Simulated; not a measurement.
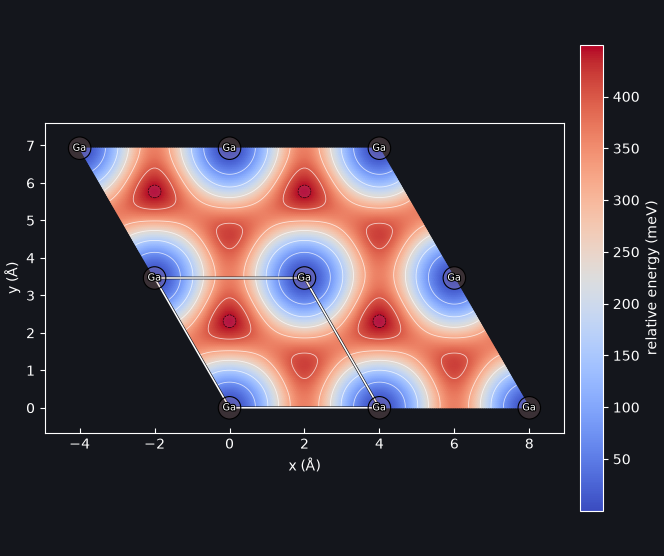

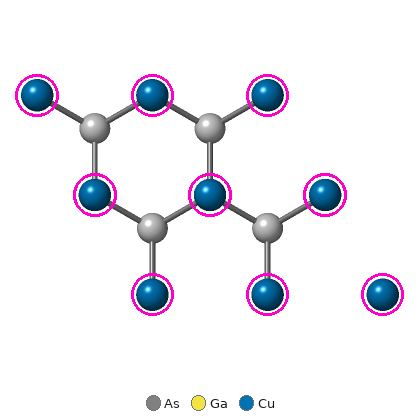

Energy landscape of Cu on a GaAs(001) slab cut from the P6_3mc phase, its upper half relaxed before the scan (8 atoms of substrate and one adsorbate in a 1 × 1 cell). Cu is moved over the surface cell at a fixed height above a rigid substrate; the origin of the map has the adsorbate above Ga8; the height is held at 2.80 Å. Places are given modulo a cell vector. The map is drawn in real space over the plane of the surface. The scan uses a 6 × 6 grid; 10 points were computed and 26 follow by symmetry. All energies are given in meV relative to the lowest grid point. With one adsorbate in each 1 × 1 cell, its nearest image is 4.0 Å away, so neighbouring adsorbates interact. At a fixed height the lowest place need not be the adsorption site. These are results of DFT PBE+D3(BJ), scalar-relativistic, plane waves, PAW, not measurements. Settings: cutoff 420 eV, k-mesh 9×9×1, gaussian smearing 0.05 eV, spin-polarised.

Drawn: a smooth colour map with a few white contour lines, labelled circles for the atoms of the top layer and small ones for the second layer, the outline of one cell of the 2 × 2 shown. Between grid points the surface is interpolated. The second picture is the structure at the lowest point; rings mark the moved atoms.

> Summarise what can be read from the map.

The lowest grid point is at the top site over a surface Ga atom, (0/6, 0/6) of the cell vectors. No other kind of well shows on this grid. The highest grid point, a threefold hollow over a second-layer As atom, (2/6, 4/6) of the cell vectors, lies 450 meV above the lowest. On the interpolated surface the easiest way out of the lowest well to its copy in the next cell or period passes a barrier of about 360 meV. At the lowest point the adsorbate has 1 Ga at 2.80 Å as nearest neighbours, at the highest 1 As at 3.56 Å and 3 Ga at 3.63 Å.

Each point was launched as `dft run input.yaml --threads 4 --pin off --max-ram 12288MiB --backend cpu --events-out ev --progress --plain --runs-dir out`. The whole map (10 points run) took 31 min on 4 threads of Arm Neoverse V1 (shared host).

PAW datasets: the set soft_1.
